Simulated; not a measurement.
## TiAl3: single-point calculation

The run: single-point calculation of TiAl3 (Pmm2, 4 atoms in the cell). Method and program: DFT PBEsol, scalar-relativistic, plane waves, PAW, no spin polarisation.

The structure derives from a Materials Project entry. It belongs to a series of runs on one base structure; here: ecut: 850 eV. Figures and captions count atoms from 1; the log counts them from 0 in places.

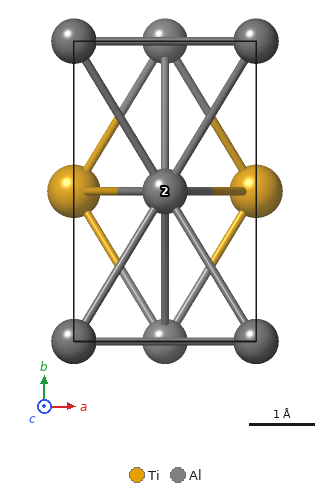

The input geometry (ball-and-stick view of the cell of the calculation, along the c axis; atoms are numbered from 1 in the order of the input). An atom can appear more than once, as a periodic image. Near neighbours in the periodic cell (some may lie outside the picture): Ti has 10 Al at 2.83 to 2.85 Å and 2 Ti at 2.84 Å; Al has 8 Al at 2.81 to 2.86 Å and 4 Ti at 2.83 to 2.85 Å; Al has 10 Al at 2.81 to 2.86 Å and 2 Ti at 2.85 Å.

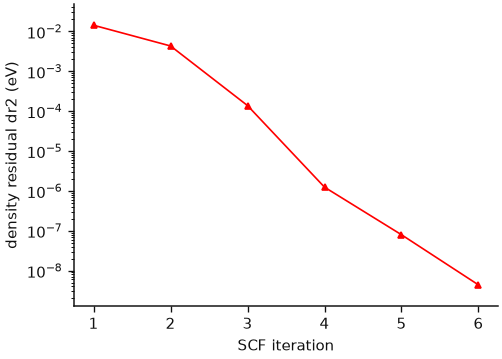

Convergence of the self-consistent field: density residual dr2 against the SCF iteration. The residual falls at every step.

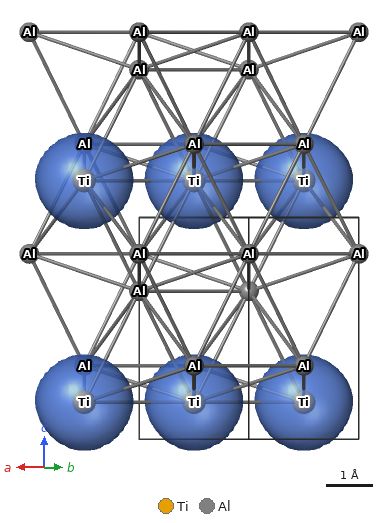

Isosurface of the valence charge density (pseudo) at 0.3 e/Å³ (blue), seen along [110]. Sticks mark near contacts. The outline is the cell set on symmetry axes. At this value the density breaks into separate islands; it holds about 45 % of the electrons treated as valence (semicore included). It is pinched off along the Al–Al (2.81 Å), Ti–Al (2.83 Å), Ti–Ti (2.84 Å) and Al–Al (2.85 Å) contacts. On the grid the lowest density along these lines, outside the cores, is 0.21 e/Å³ (Al–Al, 2.81 Å), 0.21 e/Å³ (Ti–Al, 2.83 Å), 0.23 e/Å³ (Ti–Ti, 2.84 Å) and 0.2 e/Å³ (Al–Al, 2.85 Å). The plotted fields are those of the smooth pseudo-waves, so they aren't physical inside the PAW spheres.

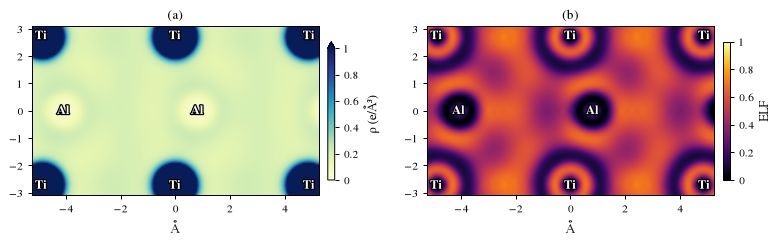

(a) valence electron density; (b) ELF on the (11̄0) plane of the conventional cell. The section cuts through Ti and Al sites. Ti–Al (2.85 Å): ρ at the midpoint is about 0.21 e/Å³; the ELF is about 0.40 at the midpoint, which marks nearly free electrons, as in a simple metal. Away from the nuclei the density in this plane falls to 0.15 e/Å³ at its lowest. The strong features right at Ti lie inside the PAW spheres (semicore, d or f shells) and say nothing about bonding.

The input that produced these results follows, with the program's output.

Input:
```yaml
crystal:
  lattice:
    - [2.839677, 0.0, 0.0]
    - [0.0, 4.681264, 0.0]
    - [0.0, 0.0, 4.900742]
  atoms:
    - { symbol: Ti, position: [0.0, 0.5, 0.165916] }
    - { symbol: Al, position: [0.5, 0.5, 0.667271] }
    - { symbol: Al, position: [0.5, 0.0, 0.330912] }
    - { symbol: Al, position: [0.0, 0.0, 0.8359] }
basis:
  ecutwfc: 850
kpoints:
  mp_grid: { grid: [14, 10, 10] }
hamiltonian:
  xc: pbesol
scf:
  occupations: { method: gaussian, width: 0.1 }
output:
  forces: true
  stress: true
  eigenvalues: true
  write_density: true
  write_potential: true
  elf: true
  volumetric_format: npy
```

Run as:
```bash
dft run input.yaml --threads 1 --pin off --max-ram 2560MiB --backend cpu --events-out ev --progress --plain --runs-dir out
```

Output:
```
Engine: dft, x86_64-unknown-linux-gnu
Pseudopotentials: kind: paw
Pseudopotential: Ti, paw, valence charge 12, recommended cutoff 420 eV (normal), Ti.paw
Pseudopotential: Al, paw, valence charge 3, recommended cutoff 420 eV (normal), Al.paw
Functional definition: PBEsol
  exchange = pbesol_x
  correlation = pbesol_c
Crystal: 4 atoms, lattice volume = 65.147 Å³
Basis set: ecut = 850 eV, 3649 PW (Γ), exchange–correlation on 60×90×96 points (8 copies of the dense FFT grid, shifted against one another)
Bands: 15, of which v1, the nominal top of the filled ones, is band 11 counted from 1 (10 counted from 0)
Symmetry: 4 space group operations
Space group: Pmm2 (ITA 25), of the structure as read, at distance tolerance 4.0e-5 Å
k-points: 288 of 1400 (time reversal used)
Non-local potential: Ti, projectors of the file, l = 0: 3, l = 1: 2, l = 2: 3, l = 3: 1
Non-local potential: Al, projectors of the file, l = 0: 2, l = 1: 2, l = 2: 1
PAW form: soft (Blöchl's): semilocal exchange-correlation on the pseudo side does not see the compensation charge
PAW frozen core: Ti, regenerated for the run's functional, and the local potential with it (the file was generated under x = pbe(κ = 0.804, μ = 0.2195149727645171), c = pbe(β = 0.06672455060314922))
PAW frozen core: Al, regenerated for the run's functional, and the local potential with it (the file was generated under x = pbe(κ = 0.804, μ = 0.2195149727645171), c = pbe(β = 0.06672455060314922))
PAW one-centre angular grid: Ti, 590 points (default); XC on 64 Gauss nodes
PAW one-centre angular grid: Al, 110 points (default); XC on 64 Gauss nodes
Initial density: superposition of atomic densities (neutral atoms: chi_scale 0, normalization atom), corrected by the library's trained network
Initial wavefunctions: pseudopotential atomic-orbital guess
Functional: x = pbesol(κ = 0.804, μ = 0.12345679012345678), c = pbesol(β = 0.046)
SCF iter   1: F=—  HF=-4048.517836 eV  |F-HF|=—  |Δ(HF+E_count)|=         —  Δρ=4.13e-3  dr2=1.43e-2  ethr=1.77e-3  ⟨swp⟩=5.7  Hψ=25531  notcnv=0
preconditioner: auto → Kerker (q_TF=auto, 2.259 Å⁻¹)  [metal: Δε(μ)=0.003 eV  Ē_g=5.276 eV  σ=0.100 eV  W_gap=0.02  n_scr=10 (ndim 8)  ℏωp=16.6 eV  f_vac=0.000  D(μ)=2.80/eV (n_scr^D=22)]
SCF iter   2: F=—  HF=-4048.515254 eV  |F-HF|=—  |Δ(HF+E_count)|=   2.58e-3  Δρ=2.07e-3  dr2=4.32e-3  ethr=6.83e-5  ⟨swp⟩=1.1  Hψ=6647  notcnv=0
SCF iter   3: F=—  HF=-4048.514226 eV  |F-HF|=—  |Δ(HF+E_count)|=   1.03e-3  Δρ=3.20e-4  dr2=1.38e-4  ethr=2.06e-5  ⟨swp⟩=2.2  Hψ=5716  notcnv=0
SCF iter   4: F=—  HF=-4048.514193 eV  |F-HF|=—  |Δ(HF+E_count)|=   3.34e-5  Δρ=4.50e-5  dr2=1.24e-6  ethr=6.57e-7  ⟨swp⟩=2.0  Hψ=5801  notcnv=0
SCF iter   5: F=—  HF=-4048.514190 eV  |F-HF|=—  |Δ(HF+E_count)|=   3.13e-6  Δρ=1.10e-5  dr2=7.94e-8  ethr=5.93e-9  ⟨swp⟩=2.4  Hψ=6665  notcnv=0
SCF iter   6: F=-4048.514190 eV  HF=-4048.514190 eV  |F-HF|=3.20e-9  |Δ(HF+E_count)|=   2.39e-8  Δρ=3.17e-6  dr2=4.38e-9  ethr=3.78e-10  ⟨swp⟩=5.4  Hψ=24148  notcnv=0
SCF 1 converged in 6 iterations: F = -4048.514190 eV  dr2 = 4.38e-9
  greatest PAW one-centre occupation: 0.999 electrons in one spin orbital (limit 2), on the Ti atom at site 0 (counted from 0), in its partial waves of l = 0
SCF converged after 6 iterations
Free energy (F): -4048.514190 eV
Harris-Foulkes:  -4048.514190 eV  (|F-HF|=3.20e-9)
Internal energy: -4048.500123 eV  (E = F + TS)
E sigma→0 (E₀):  -4048.507157 eV
Entropy (-TS):   -0.014067 eV (-3.517 meV/atom)
Fermi energy:    9.260361 eV
--- Per-component energies (eV) ---
  E_band       = -157.799786
  E_kinetic    = 341.933772
  E_local      = -1292.363509  (includes V_loc(G=0)·N_el)
  E_nonlocal   = 41.300197
  E_hartree    = 571.514513
  E_xc         = -215.414927
  E_vxc        = -209.630075  (∫ρ·V_xc dr)
  E_paw        = -2387.247616  (= ΣΔE_a)
  E_vpaw       = -182.069813  (= ΣTr[D̂ρ^β])
  E_aug_tail   = -0.000007  (compensation charges beyond the density's cutoff)
  E_ewald      = -1108.419348
  E_core_change = 0.196801  (= ΣΔE_core)
  E_smearing   = -0.014067  (= −TS)
  E_closure    = -0.000000  (closes the sum)
  Σ components = -4048.514190   (vs F -4048.514190, Δ=0.00e0)
--- Forces (eV/Å), atoms counted from 1 ---
  atom   1  Ti     0.00000000     0.00000000    -0.04747067
  atom   2  Al     0.00000000     0.00000000     0.00136422
  atom   3  Al     0.00000000     0.00000000    -0.00129530
  atom   4  Al     0.00000000     0.00000000     0.04738009
  max |Σ_I F_I| component: 2.17e-5 eV/Å
--- Stress (GPa, compression-positive) ---
       -3.781157       0.000000       0.000000
        0.000000      -1.805172       0.000000
        0.000000       0.000000      -1.757891
  P = ⅓ Tr σ = -2.4481 GPa (-24.481 kbar)
--- Band table (eV; the first three rows and the last of 288) ---
  k-point 0: bands = ["-46.9903", "-23.4280", "-23.4194", "-23.0606", "-0.8436", "4.2094", "5.4517", "5.7956", "6.6375", "8.4970", "8.8937", "11.6052", "11.6701", "11.9791", "12.0589"]
  k-point 1: bands = ["-46.9903", "-23.4279", "-23.4196", "-23.0606", "-0.7828", "3.8112", "5.5560", "5.8039", "7.0300", "8.4713", "8.8530", "11.5872", "11.5941", "11.6713", "11.9881"]
  k-point 2: bands = ["-46.9903", "-23.4279", "-23.4202", "-23.0606", "-0.6027", "3.0536", "5.7840", "5.8259", "7.7855", "8.4036", "8.7072", "11.2193", "11.5658", "11.6745", "11.8320"]
  k-point 287: bands = ["-46.9358", "-23.5060", "-23.3769", "-23.3658", "5.4981", "5.5653", "5.7751", "6.0202", "6.5084", "6.5214", "8.4870", "9.0647", "10.3010", "11.3385", "11.6105"]
```

Summary:

- outcome: converged
- space group (tolerance 0.01 Å): Pmm2 (25)
- electrons treated: 21
- free energy: −4048.5142 eV
- Fermi energy: 9.260 eV
- gap on the k-point mesh: none (metallic)
- pressure: −2.45 GPa
- largest force (length of the vector): 0.047 eV/Å
- hardware: 1 thread of Oxide Virtual Turin-like (Zen 5), 32 GiB of memory available, shared host
- wall time: 93 s
- peak memory: 1 GiB
